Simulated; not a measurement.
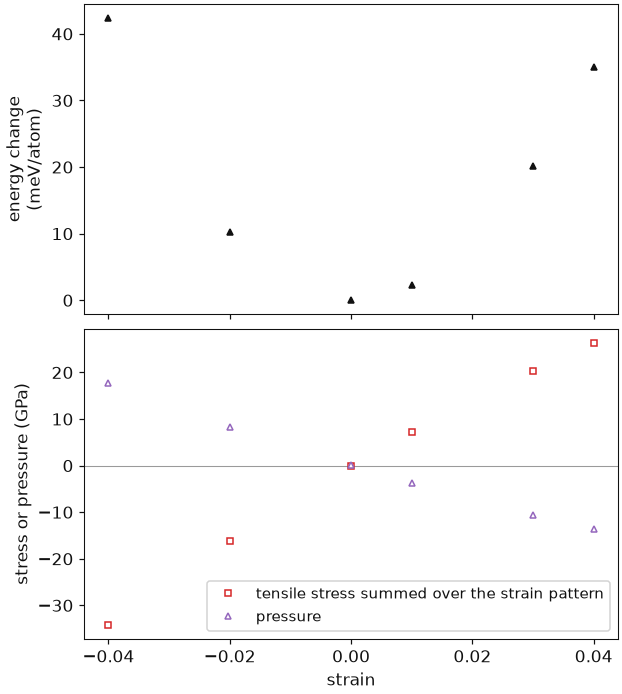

How it was computed, with an electronic-structure code: homogeneous strain of a crystal along one Voigt pattern with engineering shear, fractional coordinates fixed, by plane-wave density functional theory with PAW datasets, free energies less that of the undisturbed cell, pressure positive in compression; scalar-relativistic. Level: PBEsol, no spin polarisation.

```
       setting                                                          value
   wave cutoff                                                         420 eV
        k mesh                                                       24×24×22
   occupations                                                       Gaussian
smearing width                                                        0.15 eV
       k shift                                         (0, 0, 0) (mesh steps)
         start                                                        relaxed
strain pattern  (0, 1, 0, 0, 0, 0) (xx yy zz yz xz xy with engineering shear)
```

The given structure:
```
CELL_PARAMETERS angstrom
2.89841 0.00000 0.00000
-1.44921 2.51010 0.00000
0.00000 0.00000 2.82761
ATOMIC_POSITIONS crystal
W 0.00000 0.00000 0.00000
C 0.66667 0.33333 0.50000
```

Figure. Energy change, tensile stress summed over the strain pattern and pressure against strain for WC, space group P-6m2 (No. 187).

The energy rises on both sides of the starting structure, which is therefore the lowest of these points. The energy change is 42.31 meV/atom at strain −0.04 and 35.09 meV/atom at 0.04; the lowest computed point is at strain 0.00 (0.00 meV/atom), and no other minimum shows among the points. The tensile stress summed over the strain pattern rises from −34.2 GPa at strain −0.04 to 26.3 GPa at 0.04, and changes sign near 0.00. The pressure falls from 17.8 GPa at strain −0.04 to −13.6 GPa at 0.04, and changes sign near 0.00.

Time and hardware: 6 of the runs behind this (PBEsol single point; inputs of 2 atoms) took 22 to 56 s of wall time each (median 36 s), on one thread of Arm Neoverse V2. Launch command: `dft run input.yaml --threads 1 --pin off --max-ram 2560MiB --backend cpu --events-out ev --progress --plain --runs-dir out`. The hosts were shared, so the times are rough. The program was a development build.
